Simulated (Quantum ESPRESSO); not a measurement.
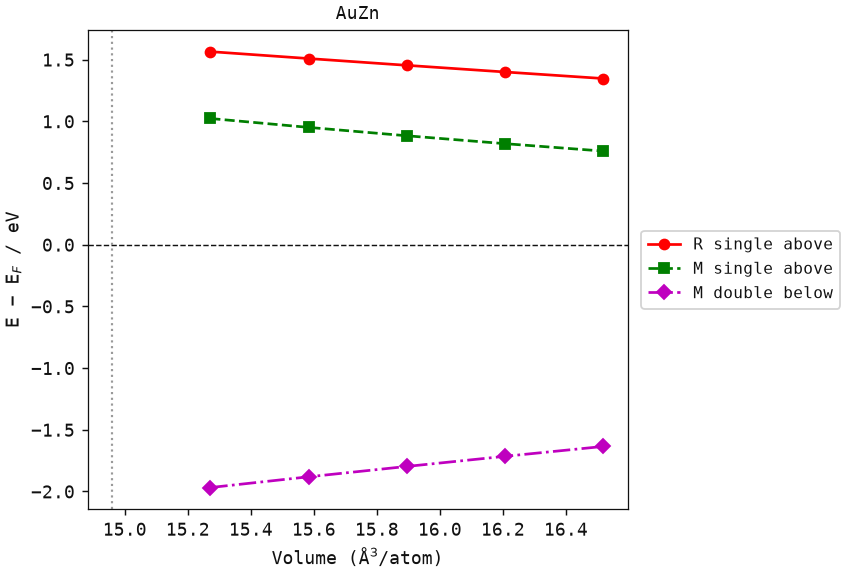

Levels at named k points against volume, from the Fermi level of each run. Each is named by its point, its degeneracy (spin aside) and its side of the Fermi level at the middle volume, where it is the nearest level on that side. One run is left out (dotted line).

System: CsCl-type AuZn, space group Pm-3m, 2 atoms in the cell. The cell is scaled at fixed shape and fractional positions; at the middle volume, cubic a = 3.168 Å. Method: PBE, SSSP 1.3 efficiency PBE, no spin polarisation, no spin-orbit coupling, 8×8×8 k mesh, 816 eV cutoff, Fermi-Dirac smearing of 0.05 eV (Quantum ESPRESSO 7.5).

| volume | R single above (eV) | M single above (eV) | M double below (eV) |
| --- | --- | --- | --- |
| 15.27 Å³/atom | 1.56 | 1.02 | −1.97 |
| 15.58 Å³/atom | 1.51 | 0.95 | −1.88 |
| 15.89 Å³/atom | 1.45 | 0.88 | −1.80 |
| 16.21 Å³/atom | 1.40 | 0.82 | −1.72 |
| 16.52 Å³/atom | 1.35 | 0.76 | −1.64 |

Estimate the levels at 14.96 Å³/atom.

Fits against the logarithm of the volume give +1.62 eV for R single above, +1.09 eV for M single above and −2.05 eV for M double below. The run gives +1.62, +1.10 and −2.06 eV; the largest miss is 0.01 eV.

Does any of these levels cross the Fermi level?

No: each stays on its side over the whole range; the nearest approach is 0.76 eV.

Spin-orbit coupling is left out, which matters for Au. The Fermi level is that of this mesh and smearing. The pressure runs from 11 to −2 GPa along the series.

Run times: 6 timed runs behind this (PBE single point; inputs of 2 atoms) took 26 to 28 s of wall time each (median 26 s), on one thread of Arm Neoverse V1. Launch command: `OMP_NUM_THREADS=1 pw.x -in pw.in > pw.out`. The hosts were shared with other jobs.
